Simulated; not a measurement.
## Nb: band-structure calculation

The run: band-structure calculation of Nb (Im-3m, 1 atom in the cell). Method and program: DFT PBE, spin-orbit coupling, plane waves, PAW.

The structure derives from an entry of the Crystallography Open Database. Figures and captions count atoms from 1; the log counts them from 0 in places.

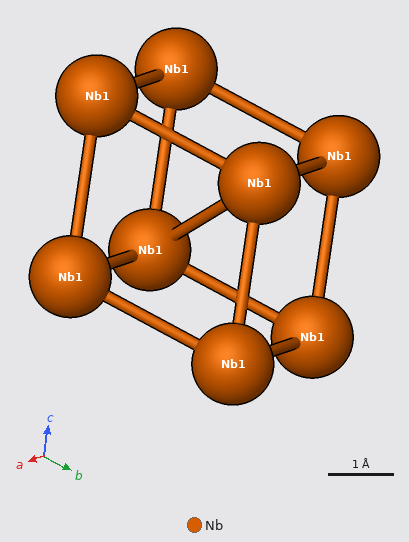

The structure as given in the input (ball-and-stick view of the cell of the calculation, seen slightly off an axis; atoms are numbered from 1 in the order of the input). An atom can appear more than once, as a periodic image. Near neighbours in the periodic cell (some may lie outside the picture): Nb has 8 Nb at 2.87 Å.

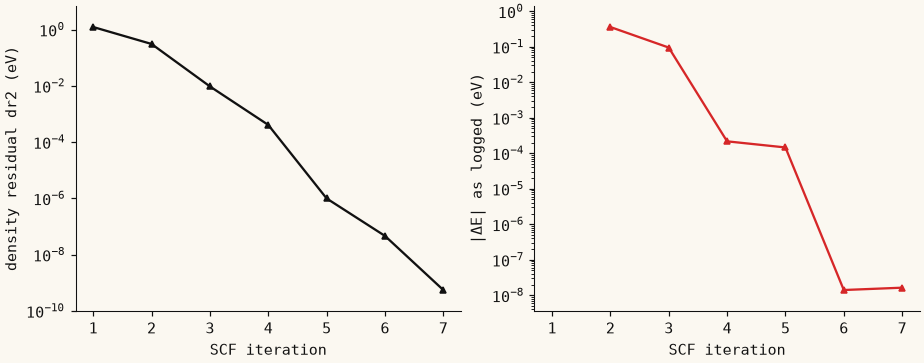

Convergence of the self-consistent field: density residual dr2 and size of the energy change against the SCF iteration. The residual falls at every step.

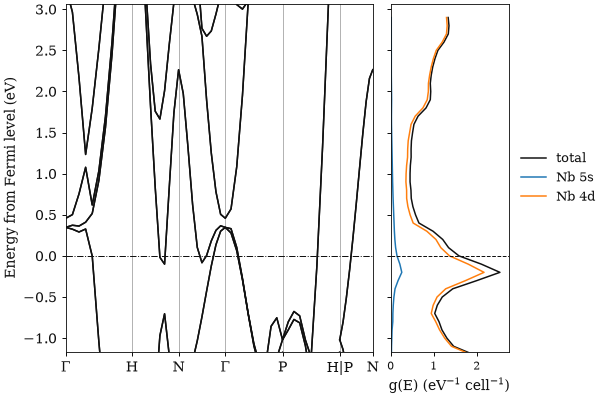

Band structure along Γ–H–N–Γ–P–H|P–N and density of states (projected on Löwdin-orthogonalised atomic shells), with energies from the Fermi level. Bands cross the Fermi level: a metal at this level of theory.

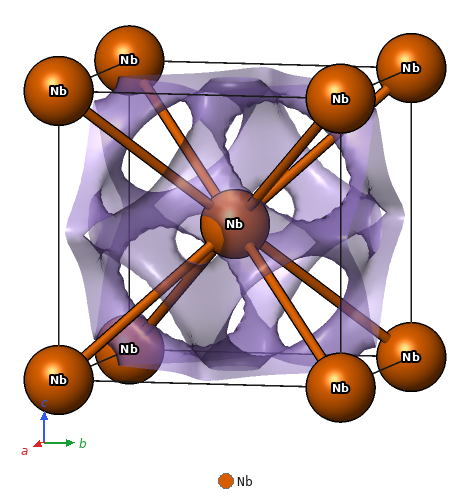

Isosurface of the ELF at 0.4 (purple), seen slightly off an axis. Core shells and regions of very low density are left out. Sticks mark near contacts. The outline is the cell set on symmetry axes. The ELF exceeds this value in one network that runs through the whole crystal, counted in one cell of 2 atoms.  Values along some short contacts: Nb–Nb (2.87 Å): the ELF is about 0.25 at the midpoint; no shared electron pair. The plotted fields are those of the smooth pseudo-waves, so they aren't physical inside the PAW spheres.

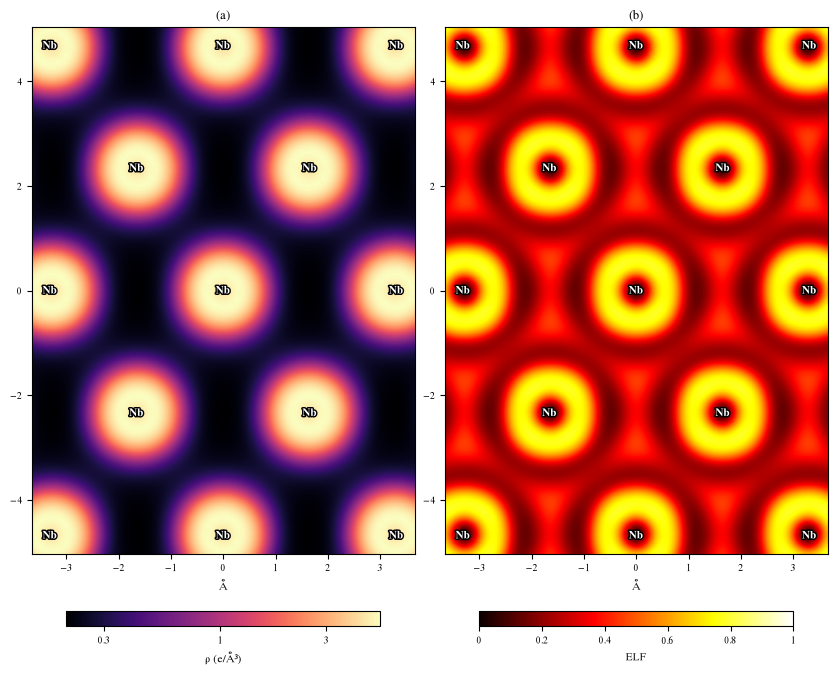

(a) valence pseudo-density; (b) ELF on the (011̄) plane of the conventional cell. Nb–Nb (2.87 Å): ρ at the midpoint is about 0.28 e/Å³; the ELF is about 0.25 at the midpoint; no localised pair between them. Away from the nuclei the density in this plane falls to 0.2 e/Å³ at its lowest. The strong features right at Nb lie inside the PAW spheres (semicore, d or f shells) and say nothing about bonding.

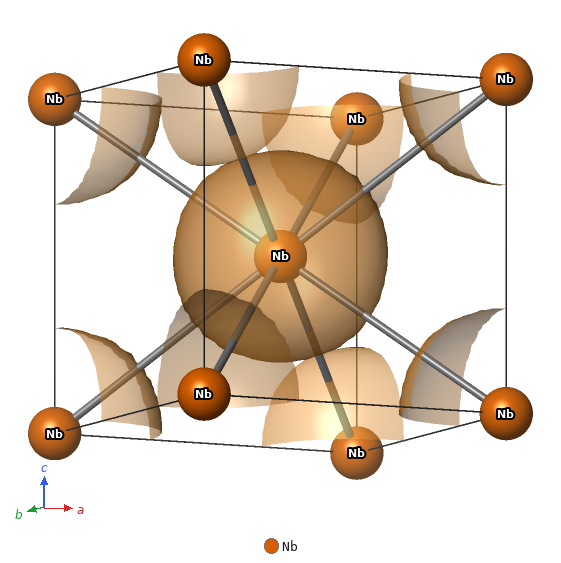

Isosurface of the valence electron density at 0.5 e/Å³ (orange), seen at an oblique angle. Sticks mark near contacts. The outline is the cell set on symmetry axes. At this value the density breaks into separate islands; it holds about 70 % of the electrons treated as valence (semicore included). It is pinched off along the Nb–Nb (2.87 Å) contacts. On the grid the lowest density along these lines, outside the cores, is 0.28 e/Å³ (Nb–Nb, 2.87 Å).

The input that produced these results follows, with the program's output.

Input file:
```yaml
crystal:
  lattice:
    - [-1.6555580008, 1.6555580008, 1.6555580008]
    - [1.6555580008, -1.6555580008, 1.6555580008]
    - [1.6555580008, 1.6555580008, -1.6555580008]
  atoms:
    - { symbol: Nb, position: [0.0, 0.0, 0.0] }
basis:
  ecutwfc: 420
kpoints:
  mp_grid: { grid: [18, 18, 18] }
  band_path:
    path:
      - [[0.0, 0.0, 0.0], [0.5, -0.5, 0.5], [0.0, 0.0, 0.5], [0.0, 0.0, 0.0], [0.25, 0.25, 0.25], [0.5, -0.5, 0.5]]
      - [[0.25, 0.25, 0.25], [0.0, 0.0, 0.5]]
    npoints: 10
hamiltonian:
  xc: pbe
scf:
  occupations: { method: gaussian, width: 0.1 }
output:
  forces: true
  stress: true
  eigenvalues: true
  populations: true
  dos: { projected: true, de: 0.02 }
  bader: false
  write_density: true
  write_potential: true
  elf: true
  volumetric_format: npy
magnetization:
  noncollinear: true
  spin_orbit: true
```

Command:
```bash
dft run input.yaml --threads 1 --pin off --max-ram 2560MiB --backend cpu --events-out ev --progress --plain --runs-dir out
```

Output:
```
Engine: dft, aarch64-unknown-linux-gnu
Pseudopotentials: kind: paw_fr
Pseudopotential: Nb, paw_fr, valence charge 13, recommended cutoff 420 eV (normal), Nb.paw#standard-fr
Functional definition: PBE
  parameter kappa = 0.804
  parameter beta = 0.06672455060314922
  exchange = pbe_x(kappa = kappa, mu = beta*pi^2/3)
  correlation = pbe_c(beta = beta)
non-collinear run that drives no moment, with spin-orbit: no starting moment large enough to seed its density (crystal.atoms[].spin), no starting occupations that ask for one, no magnetisation constraint and no magnetic field, so the semilocal B_xc is pinned to zero
Crystal: 1 atoms, lattice volume = 18.151 Å³
Basis set: ecut = 420 eV, 369 PW (Γ), exchange–correlation on 40×40×40 points (8 copies of the dense FFT grid, shifted against one another)
Bands: 22, of which v1, the nominal top of the filled ones, is band 13 counted from 1 (12 counted from 0)
Symmetry: 48 space group operations + 48 with time reversal
Magnetic group: BNS 229.141 (UNI 1643), of the structure as read, at distance tolerance 2.6e-5 Å
k-points: 195 of 5832
Projection manifold: j_resolved (fully-relativistic pseudo-atomic orbitals)
Non-local potential: Nb, projectors of the file, l = 0: 3, l = 1: 4, l = 2: 4, l = 3: 2
PAW form: soft (Blöchl's): semilocal exchange-correlation on the pseudo side does not see the compensation charge
PAW one-centre angular grid: Nb, 590 points (default); XC on 64 Gauss nodes
Initial density: superposition of atomic densities (chi_scale 0.1, normalization cell)
Initial wavefunctions: pseudopotential atomic-orbital guess
Functional: x = pbe(κ = 0.804, μ = 0.2195149727645171), c = pbe(β = 0.06672455060314922)
SCF iter   1: F=—  HF=-4553.742954 eV  |F-HF|=—  |Δ(HF+E_count)|=         —  Δρ=7.73e-2  dr2=1.23e0  dr2_m=0.00e0 (ungated)  ethr=3.10e-3  |M|=0.00e0 ∫|m|=0.00e0 μB  |m|>n=0.0e0 m-floor=0.0e0 τ_xc=0.0e0  β_m=0.30  ⟨swp⟩=7.2  Hψ=11795  notcnv=0  defer=10
preconditioner: auto → none  [metal: Δε(μ)=0.016 eV  Ē_g=7.839 eV  σ=0.100 eV  W_gap=0.09  n_scr=0 (ndim 8)  ℏωp=19.5 eV  f_vac=0.000  D(μ)=1.28/eV (n_scr^D=12)]
SCF iter   2: F=—  HF=-4553.382627 eV  |F-HF|=—  |Δ(HF+E_count)|=   3.60e-1  Δρ=4.24e-2  dr2=3.07e-1  dr2_m=0.00e0 (ungated)  ethr=3.10e-3  |M|=0.00e0 ∫|m|=0.00e0 μB  |m|>n=0.0e0 m-floor=0.0e0 τ_xc=0.0e0  β_m=0.44  ⟨swp⟩=2.9  Hψ=4641  notcnv=0  defer=506
SCF iter   3: F=—  HF=-4553.287598 eV  |F-HF|=—  |Δ(HF+E_count)|=   9.50e-2  Δρ=1.21e-2  dr2=9.52e-3  dr2_m=0.00e0 (ungated)  ethr=2.36e-3  |M|=0.00e0 ∫|m|=0.00e0 μB  |m|>n=0.0e0 m-floor=0.0e0 τ_xc=0.0e0  β_m=0.67  ⟨swp⟩=2.9  Hψ=3729  notcnv=0  defer=506
SCF iter   4: F=—  HF=-4553.287381 eV  |F-HF|=—  |Δ(HF+E_count)|=   2.17e-4  Δρ=1.38e-3  dr2=4.07e-4  dr2_m=0.00e0 (ungated)  ethr=7.32e-5  |M|=0.00e0 ∫|m|=0.00e0 μB  |m|>n=0.0e0 m-floor=0.0e0 τ_xc=0.0e0  β_m=0.70  ⟨swp⟩=2.0  Hψ=3277  notcnv=0  defer=506
SCF iter   5: F=—  HF=-4553.287235 eV  |F-HF|=—  |Δ(HF+E_count)|=   1.46e-4  Δρ=1.21e-4  dr2=9.91e-7  dr2_m=0.00e0 (ungated)  ethr=3.13e-6  |M|=0.00e0 ∫|m|=0.00e0 μB  |m|>n=0.0e0 m-floor=0.0e0 τ_xc=0.0e0  β_m=0.84  ⟨swp⟩=2.1  Hψ=2919  notcnv=0  defer=506
SCF iter   6: F=—  HF=-4553.287235 eV  |F-HF|=—  |Δ(HF+E_count)|=   1.41e-8  Δρ=1.54e-5  dr2=4.61e-8  dr2_m=0.00e0 (ungated)  ethr=7.69e-10  |M|=0.00e0 ∫|m|=0.00e0 μB  |m|>n=0.0e0 m-floor=0.0e0 τ_xc=0.0e0  β_m=0.91  ⟨swp⟩=12.0  Hψ=14520  notcnv=0
SCF iter   7: F=-4553.287235 eV  HF=-4553.287235 eV  |F-HF|=4.12e-10  |Δ(HF+E_count)|=   1.64e-8  Δρ=1.73e-6  dr2=5.50e-10  dr2_m=0.00e0 (ungated)  ethr=3.55e-10  |M|=0.00e0 ∫|m|=0.00e0 μB  |m|>n=0.0e0 m-floor=0.0e0 τ_xc=0.0e0  ⟨swp⟩=4.3  Hψ=9443  notcnv=0
SCF 1 converged in 7 iterations: F = -4553.287235 eV  dr2 = 5.50e-10
  greatest PAW one-centre occupation: 0.998 electrons in one spin orbital (limit 2), on the Nb atom at site 0 (counted from 0), in its partial waves of l = 0
NSCF: frozen V_eff on 62 k-points
SCF converged after 7 iterations
Magnetization: |M| = 0.0000 μB,  M = (+0.0000, +0.0000, +0.0000) μB
Absolute magnetization: 0.0000 μB (∫|m|)
  site 0: m = (+0.0000, +0.0000, +0.0000) μB, |m| = 0.0000 μB  (R = 1.18 Å)
Free energy (F): -4553.287235 eV
Harris-Foulkes:  -4553.287235 eV  (|F-HF|=4.12e-10)
Internal energy: -4553.278817 eV  (E = F + TS)
E sigma→0 (E₀):  -4553.283026 eV
Entropy (-TS):   -0.008418 eV (-8.418 meV/atom)
Fermi energy:    17.601127 eV
--- Per-component energies (eV) ---
  E_band       = -69.621254
  E_kinetic    = 394.846078
  E_local      = -697.810800  (includes V_loc(G=0)·N_el)
  E_nonlocal   = 119.788627
  E_hartree    = 217.178617
  E_xc         = -175.610815
  E_vxc        = -213.054349  (∫ρ·V_xc dr)
  E_paw        = -3074.323775  (= ΣΔE_a)
  E_vpaw       = -107.748728  (= ΣTr[D̂ρ^β])
  E_aug_tail   = 0.000005  (compensation charges beyond the density's cutoff)
  E_ewald      = -1337.346755
  E_smearing   = -0.008418  (= −TS)
  E_closure    = -0.000000  (closes the sum)
  Σ components = -4553.287235   (vs F -4553.287235, Δ=0.00e0)
--- Forces (eV/Å), atoms counted from 1 ---
  atom   1  Nb    -0.00000000    -0.00000000     0.00000000
  max |Σ_I F_I| component: 1.29e-31 eV/Å
--- Stress (GPa, compression-positive) ---
        0.030350       0.000000      -0.000000
        0.000000       0.030350      -0.000000
       -0.000000       0.000000       0.030350
  P = ⅓ Tr σ = 0.0304 GPa (0.304 kbar)
--- Band table (eV; the first three rows and the last of 195) ---
  k-point 0: bands = ["-36.7156", "-36.7156", "-13.5511", "-13.5511", "-11.3595", "-11.3595", "-11.3595", "-11.3595", "11.7259", "11.7259", "17.9485", "17.9485", "17.9485", "17.9485", "18.0587", "18.0587", "20.8752", "20.8752", "20.8752", "20.8752", "31.7337", "31.7337"]
  k-point 1: bands = ["-36.7085", "-36.7085", "-13.5678", "-13.5678", "-11.3930", "-11.3930", "-11.3661", "-11.3661", "11.8526", "11.8526", "17.8898", "17.8898", "17.9648", "17.9648", "18.1257", "18.1257", "20.7527", "20.7527", "20.8755", "20.8755", "31.8386", "31.8386"]
  k-point 2: bands = ["-36.6881", "-36.6881", "-13.6171", "-13.6171", "-11.4872", "-11.4872", "-11.3845", "-11.3845", "12.2159", "12.2159", "17.6855", "17.6855", "17.8904", "17.8904", "18.4702", "18.4702", "20.4897", "20.4897", "20.8826", "20.8826", "32.0960", "32.0960"]
  k-point 194: bands = ["-36.3081", "-36.3081", "-14.3637", "-14.3637", "-12.3165", "-12.3165", "-12.3165", "-12.3165", "13.9398", "13.9398", "13.9398", "13.9398", "23.1199", "23.1199", "23.1199", "23.1199", "23.2841", "23.2841", "26.2013", "26.2013", "26.8251", "26.8251"]
--- Löwdin populations: 1 site ---
  site symbol       q [e]
     0     Nb     12.9552
  spilling = 0.003444 (of n_electrons = 13.000000)
```

File populations.tsv:
```
# site	symbol	l	j	q
# orbitals = lowdin
# n_electrons = 13.000000
# spilling = 0.003444
0	Nb	0_4S	0.5	1.906839
0	Nb	0_5S	0.5	0.731369
0	Nb	1_4P	0.5	1.991836
0	Nb	1_4P	1.5	3.981345
0	Nb	2_4D	1.5	1.782509
0	Nb	2_4D	2.5	2.561326
```

Summary:

- outcome: converged
- space group (tolerance 0.01 Å): Im-3m (229)
- electrons treated: 13
- free energy: −4553.2872 eV
- Fermi energy: 17.601 eV
- gap on the k-point mesh: none (metallic)
- net moment of the cell: 0.00 μB
- integrated absolute moment: 0.00 μB
- pressure: 0.03 GPa
- largest force (length of the vector): under 0.001 eV/Å
- hardware: 1 thread of Arm Neoverse V2, 24 GiB of memory available, shared host
- wall time: 18 s
- peak memory: 0.41 GiB
